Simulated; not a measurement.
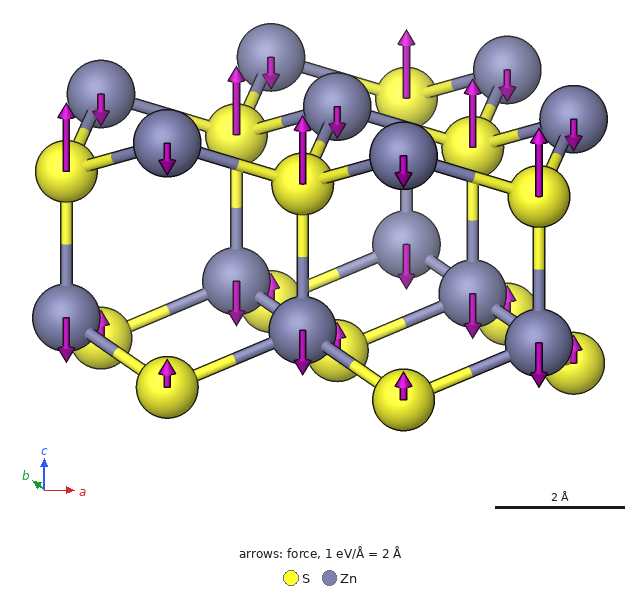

Starting geometry of a slab of composition ZnS (cut from the P6_3mc phase) with the computed forces as purple arrows. A ball-and-stick model of the atoms within 5.8 Å of the atom that moves most (axes of the 2 × 1 repeat of the cell, outlined in the plane, without the vacuum), seen slightly off an axis.

Case: (0 0 1) slab, atoms relaxed. The slab is the (0 0 1) face of ZnS.

These are results of an electronic-structure code, DFT r2SCAN, scalar-relativistic, plane waves, PAW, not measurements. Set-up: plane-wave cutoff 500 eV; k-point mesh 9 × 9 × 1; occupations gaussian; smearing width 0.05 eV; no spin polarisation; dipole correction; atoms relaxed in a fixed cell; force threshold 0.02 eV/Å; at most 60 steps.

Question: What follows when this structure is relaxed?

Answer: It isn't relaxed: the largest force vector, on an S atom, is 0.55 eV/Å. The atoms end up moving mostly along the starting forces (cosine between the two patterns 0.92). The energy falls by 98.1 meV per cell of the calculation in 3 accepted moves (4 points after the start). Largest force component: 0.55 eV/Å at the start, 0.017 eV/Å at the end. 1 step only repeated the SCF at the same geometry. A Zn atom moves most relative to the structure's centre: 0.076 Å along the normal (−c). Largest moves by element: Zn 0.076 Å, S 0.070 Å. The cell doesn't change. Among the contacts that change: S–Zn 2.338 → 2.434 Å, S–Zn 2.333 → 2.290 Å, S–Zn 2.334 → 2.315 Å. Bond angles that change, for instance: Zn–S–Zn 109.5° → 106.2°, S–Zn–S 109.4° → 112.5°, Zn–S–Zn 109.4° → 112.5°. Cost: 3.4 min on 4 threads of Arm Neoverse V2, with other jobs on the host, peak memory 2.3 GiB.
